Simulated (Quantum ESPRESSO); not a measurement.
**Energy of KCl along an even scaling of the cell**

System: KCl (Pm-3m, 2 atoms in the cell).
Method: Kohn-Sham DFT of a periodic cell, PBE, SSSP 1.3 efficiency PBE, no spin polarisation (Quantum ESPRESSO 7.5).

The 7 runs differ only in the geometry, by an even scaling of the cell at fixed fractional positions. The structure derives from a Materials Project entry.

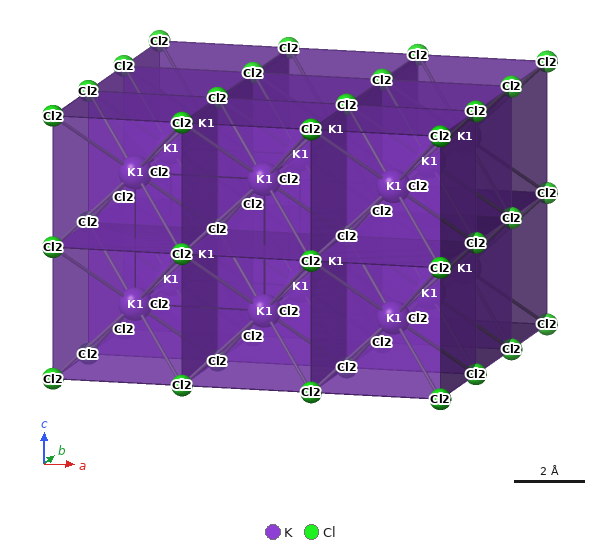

Figure 1. The structure of run 4 (polyhedral view of the cell of the calculation, repeated 2 × 2 × 1, seen slightly off an axis; polyhedra are completed across the faces of the cell; atoms are numbered from 1 in the order of the input).

## Input of run 4
```
&CONTROL
  calculation = 'scf'
  prefix = 'pwscf'
  outdir = './tmp'
  pseudo_dir = './pseudo'
  tprnfor = .true.
  tstress = .true.
  disk_io = 'low'
/
&SYSTEM
  ibrav = 0
  nat = 2
  ntyp = 2
  ecutwfc = 60
  ecutrho = 480
  nbnd = 14
  occupations = 'smearing'
  smearing = 'fd'
  degauss = 0.00367493
/
&ELECTRONS
  conv_thr = 4d-10
  electron_maxstep = 120
  mixing_beta = 0.5
/
ATOMIC_SPECIES
K     39.0983 K.pbe-spn-kjpaw_psl.1.0.0.UPF
Cl    35.4500 cl_pbe_v1.4.uspp.F.UPF
CELL_PARAMETERS angstrom
   3.8391960000    0.0000000000    0.0000000000
   0.0000000000    3.8391960000    0.0000000000
   0.0000000000    0.0000000000    3.8391960000
ATOMIC_POSITIONS crystal
K      0.0000000000    0.0000000000    0.0000000000
Cl     0.5000000000    0.5000000000    0.5000000000
K_POINTS automatic
7 7 7 0 0 0
```

## File pp_density.in of run 4
```
&INPUTPP
  prefix = 'pwscf'
  outdir = './tmp'
  filplot = 'density.dat'
  plot_num = 0
/
&PLOT
  nfile = 1
  filepp(1) = 'density.dat'
  iflag = 3
  output_format = 6
  fileout = 'density.cube'
/
```

## File pp_potential.in of run 4
```
&INPUTPP
  prefix = 'pwscf'
  outdir = './tmp'
  filplot = 'potential.dat'
  plot_num = 11
/
&PLOT
  nfile = 1
  filepp(1) = 'potential.dat'
  iflag = 3
  output_format = 6
  fileout = 'potential.cube'
/
```

Command:
```bash
OMP_NUM_THREADS=1 pw.x -in pw.in > pw.out
OMP_NUM_THREADS=1 pp.x -in pp_density.in > pp_density.out
OMP_NUM_THREADS=1 pp.x -in pp_potential.in > pp_potential.out
```

Run 5 has the same physical settings and fractional positions; its lattice vectors (Å) are:
```
   3.864622    0.000000    0.000000
   0.000000    3.864622    0.000000
   0.000000    0.000000    3.864622
```

## Results, with one run withheld

| run | volume per atom (Å³) | free energy per atom, from the lowest run given (meV) | pressure (GPa) | gap on the mesh (eV) |
| --- | --- | --- | --- | --- |
| 1 | 26.596 | 5.92 | 1.24 | 5.09 |
| 2 | 27.162 | 2.36 | 0.74 | 5.00 |
| 3 | 27.728 | 0.45 | 0.31 | 4.91 |
| 4 | 28.294 | 0.00 | −0.08 | 4.82 |
| 5 | 28.860 | ? | ? | ? |
| 6 | 29.426 | 2.86 | −0.74 | 4.66 |
| 7 | 29.991 | 5.91 | −1.02 | 4.59 |

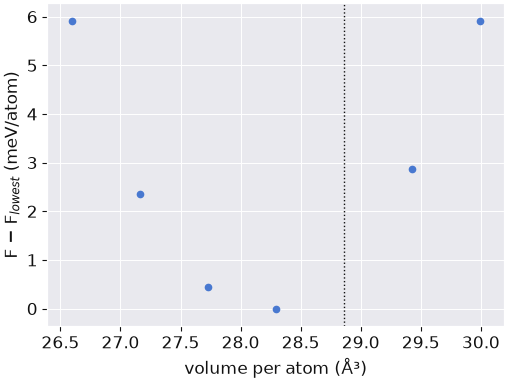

Figure 2. Free energy per atom of the runs given; the dotted line marks run 5.

What should run 5 give?

A cubic polynomial in V^(−2/3) (the Birch–Murnaghan form), fitted to the 6 runs given, misses them by under 0.01 meV per atom. With x = V^(−2/3) − 0.10804 Å⁻², it reads F = −0.019218 + 61.618 x + 3.1856e+05 x² + 1.0505e+06 x³ (meV per atom). At run 5 it gives 0.85 meV per atom, and the run itself gives 0.85. The slope of the fit gives a pressure −dF/dV of −0.41 GPa there, and the run prints −0.43 GPa. The fit has its minimum at 28.197 Å³ per atom, where V d²F/dV² gives 18.7 GPa: the bulk modulus at this level, since symmetry fixes the shape and the positions. The gap on the mesh goes, without turning, from 5.09 eV in run 1 to 4.59 eV in run 7; run 5 has 4.74 eV. These are gaps of this functional on this mesh, which can miss the band edges; they aren't the measured gap.

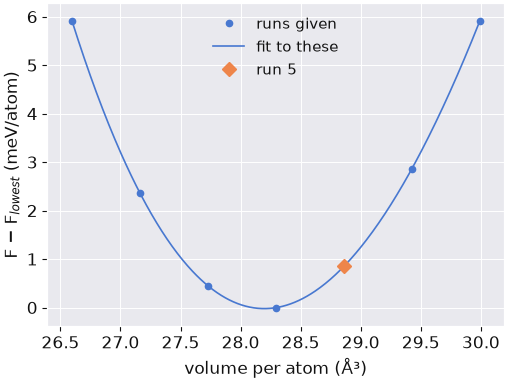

Figure 3. The fit and the withheld run.

## Some lines of the output (run 5)
```
[...]
     unit-cell volume          =     389.5091 (a.u.)^3
     number of k points=    20  Fermi-Dirac smearing, width (Ry)=  0.0037
     total energy              =    -146.56575621 Ry
     total energy              =    -146.58017265 Ry
     total energy              =    -146.58047479 Ry
     total energy              =    -146.58053434 Ry
     total energy              =    -146.58053934 Ry
     total energy              =    -146.58053962 Ry
     total energy              =    -146.58053963 Ry
     the Fermi energy is     3.3839 ev
!    total energy              =    -146.58053963 Ry
     The total energy is F=E-TS. E is the sum of the following terms:
     Computing stress (Cartesian axis) and pressure
          total   stress  (Ry/bohr**3)                   (kbar)     P=       -4.31
```

Notes on the run: negative rho.

Timing: 7 timed runs behind this (PBE single point; inputs of 2 atoms) took 21 to 23 s of wall time each (median 22 s), on one thread of Arm Neoverse V2. The hosts were shared with other jobs, which can slow a run.
